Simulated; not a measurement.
Input

```
crystal:
  lattice:
    - [3.8918729743, 0.0, 0.0]
    - [-1.9459364871, 3.3704608641, 0.0]
    - [0.0, 0.0, 4.3015625068]
  atoms:
    - { symbol: Zn, position: [0.6666666667, 0.3333333333, 0.5] }
    - { symbol: Ca, position: [0.0, 0.0, 0.0] }
hamiltonian:
  xc: pbe
  pseudopotentials: { kind: paw }
kpoints:
  mp_grid: { grid: [8, 8, 6] }
scf:
  occupations: { method: fermi_dirac, width: 0.05 }
output:
  forces: true
  stress: true
  eigenvalues: true
  write_density: true
  write_potential: true
  elf: true
  volumetric_format: npy
```

Command:

```sh
dft run input.yaml --threads 2 --pin off --max-ram 5120MiB --backend cpu --events-out ev --progress --plain --runs-dir out
```

Below, planes, directions and counts refer to the conventional cell (a = 3.89 Å, b = 3.89 Å, c = 4.30 Å, α = 90.00°, β = 90.00°, γ = 120.00°).

Space group P-6m2; a structure from a database of computed crystals, not necessarily the ambient phase.

Theory: Kohn-Sham DFT of a periodic cell, PBE, built-in PAW.

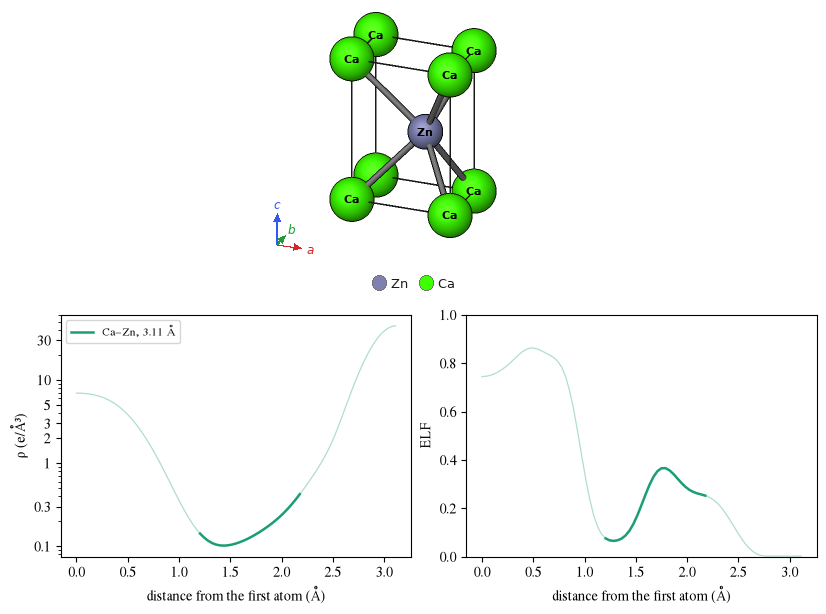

CaZn. Valence charge density (pseudo) and ELF along straight lines between neighbouring atoms. Thin, pale parts lie inside the atomic spheres. The structure is drawn too.

The density is the valence pseudo-density of a PAW calculation; it isn't the true density close to the nuclei.

**What can be read from the curves?**

Ca–Zn (3.11 Å): ρ at the midpoint is about 0.11 e/Å³; the ELF is about 0.20 at the midpoint (no shared electron pair shows on this line).

Cost: the PBE single point behind this (2 atoms in its input) took 2.4 s on 2 threads of Arm Neoverse V1, with a peak memory of 0.34 GiB. The host was shared with other jobs. The program was a development build.
